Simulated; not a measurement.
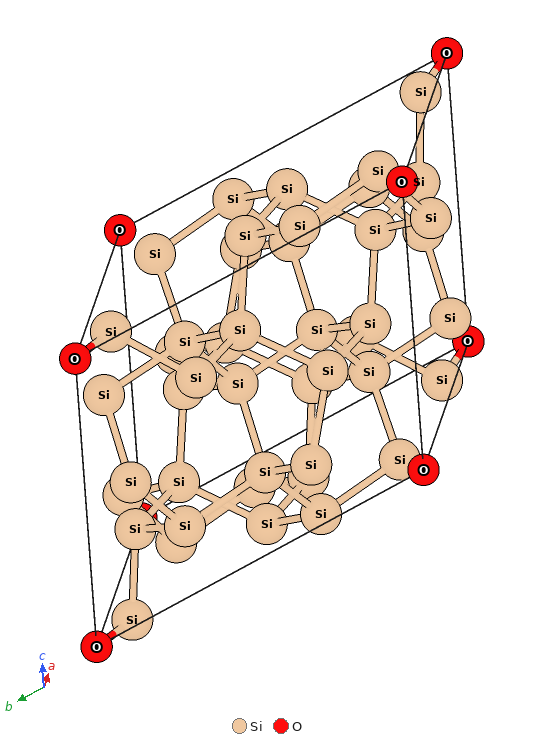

Structure drawing (ball-and-stick), viewed from a general direction. Thin lines show the simulation cell, with boundary atoms drawn in all their periodic places.

What structure is drawn here?

- Formula: Si32O.
- The structure is triclinic, space group P1.
- With Z = 1, the cell contains 32 Si, 1 O.
- About every O there are two Si.
- The bonds build a three-dimensional framework.

Starting structure: a structure listed in the Materials Project, repeated into a supercell with a point defect put in. Later steps of the study changed the cell or its atoms. It was run through an electronic-structure code as a DFT input.

A run of the PBE path search behind this took 4.3 min of wall time on 4 threads of Intel Xeon Platinum 8488C (Sapphire Rapids). Shared host; development build.
